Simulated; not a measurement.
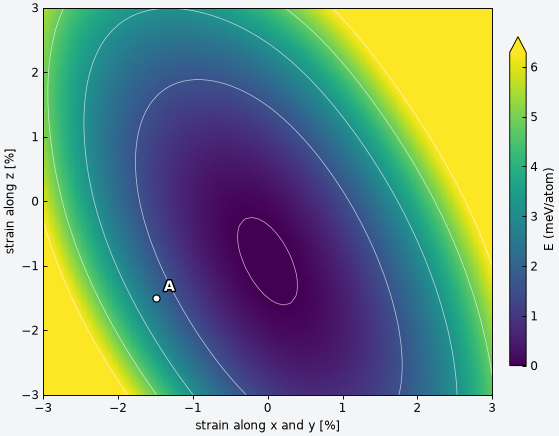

KNaCl₂ (R-3m, No. 166; 4 atoms in the cell). The cell is strained homogeneously, by one strain along x and y and another along z, with fractional coordinates fixed (x along [1 0 0], z along [0 0 1] of the conventional cell). Coordinates scanned: (1) strain along x and y; (2) strain along z. The scan uses a 5 × 5 grid. Energies: meV/atom, counted from the lowest grid point. The reference cell is the one listed in the database, not relaxed at this level. These are results of DFT PBEsol, scalar-relativistic, plane waves, PAW, not measurements. Settings: cutoff 420 eV, k-mesh 6×6×6, gaussian smearing 0.05 eV, no spin polarisation.

The picture shows a smooth colour map with a few white contour lines, one colour for all values above the top of the scale, the point A. Between grid points the surface is interpolated.

### Which way does the force act at A, and how strong is it?

A, at strain along x and y = −1.5 %, strain along z = −1.5 %, is not a stationary point. The computed force is 2.8 meV/atom for each 1 % towards larger values of strain along x and y and 1.2 meV/atom for each 1 % towards larger values of strain along z.
